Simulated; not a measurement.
Crystal: LiMg, the input geometry of an electronic-structure calculation (not necessarily at equilibrium).

```cif
data_structure
_symmetry_space_group_name_H-M 'R-3m:H'
_symmetry_Int_Tables_number 166
_cell_length_a 3.0915
_cell_length_b 3.0915
_cell_length_c 15.2432
_cell_angle_alpha 90.000
_cell_angle_beta 90.000
_cell_angle_gamma 120.000
_cell_volume 126.17
loop_
_atom_site_label
_atom_site_type_symbol
_atom_site_symmetry_multiplicity
_atom_site_Wyckoff_symbol
_atom_site_fract_x
_atom_site_fract_y
_atom_site_fract_z
_atom_site_occupancy
Li1 Li 3 a 0.00000 0.00000 0.00000 1
Mg1 Mg 3 b 0.33333 0.66667 0.16667 1
```

What does its first Brillouin zone look like, and which path through it is standard?

It has a rhombohedral lattice (hR; extended symbol hR1). The zone is a truncated octahedron in its combinatorial type: 14 faces (6 with 4 edges, 8 with 6 edges), 36 edges, 24 vertices. Path: Γ–T–H₂ | H₀–L–Γ–S₀ | S₂–F–Γ.

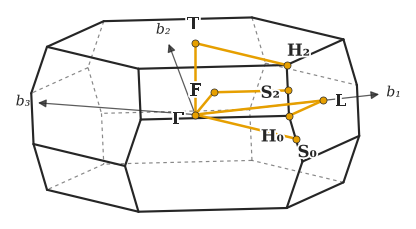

Labels and path follow the convention of Hinuma et al. (2017), as computed by seekpath; the arrows show the directions of the reciprocal primitive vectors b₁, b₂, b₃, in which coordinates are given; lengths include the factor 2π.

| point | k₁ | k₂ | k₃ | length of k (1/Å) |
| --- | --- | --- | --- | --- |
| Γ | 0 | 0 | 0 | 0.000 |
| T | 1/2 | 1/2 | 1/2 | 0.618 |
| L | 1/2 | 0 | 0 | 1.191 |
| F | 1/2 | 0 | 1/2 | 1.244 |
| S₀ | 0.344 | −0.344 | 0 | 1.397 |
| S₂ | 0.656 | 0 | 0.344 | 1.397 |
| H₀ | 1/2 | −0.187 | 0.187 | 1.414 |
| H₂ | 0.813 | 0.187 | 1/2 | 1.414 |

Time and hardware: the r2SCAN single point behind this (2 atoms in its input) was stopped at its time limit after 71 s of wall time on one thread (processor not recorded). The program was a development build.
